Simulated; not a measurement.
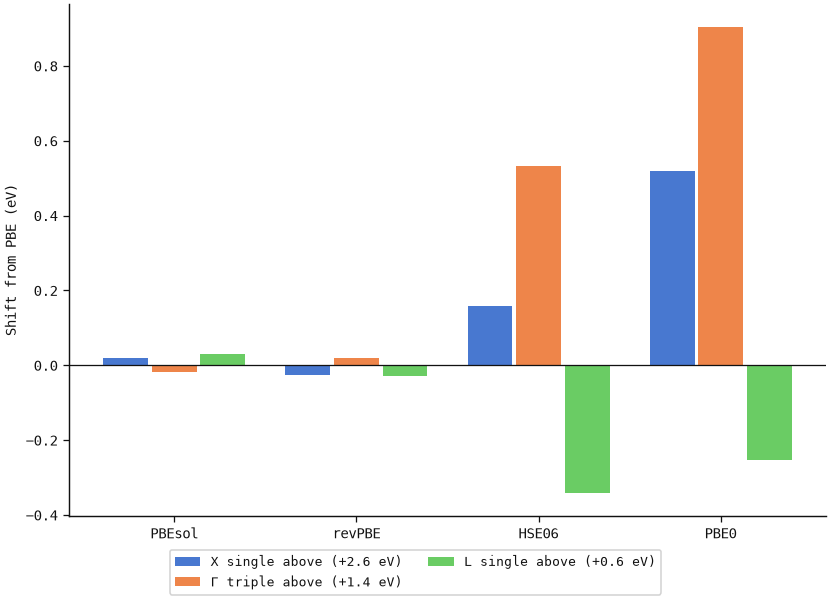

Levels near the Fermi level of fcc Hf, space group Fm-3m, 1 atom in the primitive cell (cubic a = 4.440 Å), a metal, by five methods on one cell, as shifts from PBE. Each level is counted from the Fermi level of its run and named by k point, degeneracy (spin aside) and side; the legend gives its PBE energy.

**Which method departs most from PBE, and how?**

PBE0: it moves X single above by +0.52 eV, Γ triple above by +0.90 eV and L single above by −0.25 eV.

```csv
method,X single above (eV),Γ triple above (eV),L single above (eV)
PBE,2.63,1.40,0.64
PBEsol,2.65,1.38,0.66
revPBE,2.60,1.41,0.61
HSE06,2.79,1.93,0.29
PBE0,3.15,2.30,0.38
```

Settings. PBE: built-in PAW, 10×10×10 k mesh, 420 eV cutoff, Fermi-Dirac smearing of 0.05 eV. PBEsol: built-in PAW, 10×10×10 k mesh, 420 eV cutoff, Fermi-Dirac smearing of 0.05 eV. revPBE: built-in PAW, 10×10×10 k mesh, 420 eV cutoff, Fermi-Dirac smearing of 0.05 eV. HSE06: built-in PAW, 6×6×6 k mesh, 420 eV cutoff, Fermi-Dirac smearing of 0.05 eV. PBE0: built-in PAW, 6×6×6 k mesh, 420 eV cutoff, Fermi-Dirac smearing of 0.05 eV. No run carries moments or holds spin-orbit coupling.

Spin-orbit coupling is left out, which matters for Hf. This isn't the form of Hf at room conditions, which is hcp. PBEsol, revPBE, HSE06 and PBE0: the PAW data sets were made with another functional. PBE, PBEsol and revPBE: the k mesh is thin for a metal, so its Fermi level is uncertain. HSE06 and PBE0: the k mesh is coarse, so the values aren't converged, least of all with exact exchange. PBE0: unscreened exact exchange wrongly thins out the states at the Fermi level of a metal. The meshes or smearings differ, which moves the Fermi levels.

Wall time of the runs: PBE single point, 1.3 s on one thread; revPBE band structure, 1.3 s on 2 threads; PBEsol single point, 1.7 s on one thread; HSE06 single point, 14 s on one NVIDIA H100 GPU, with 2 threads; PBE0 single point, 22 s on 2 threads. They ran on 1 to 2 threads of various AMD EPYC, Arm Neoverse and Intel Xeon processors, plus one NVIDIA H100 GPU for one of the runs. This isn't a like-for-like benchmark. The hosts were shared, and the program was a development build.
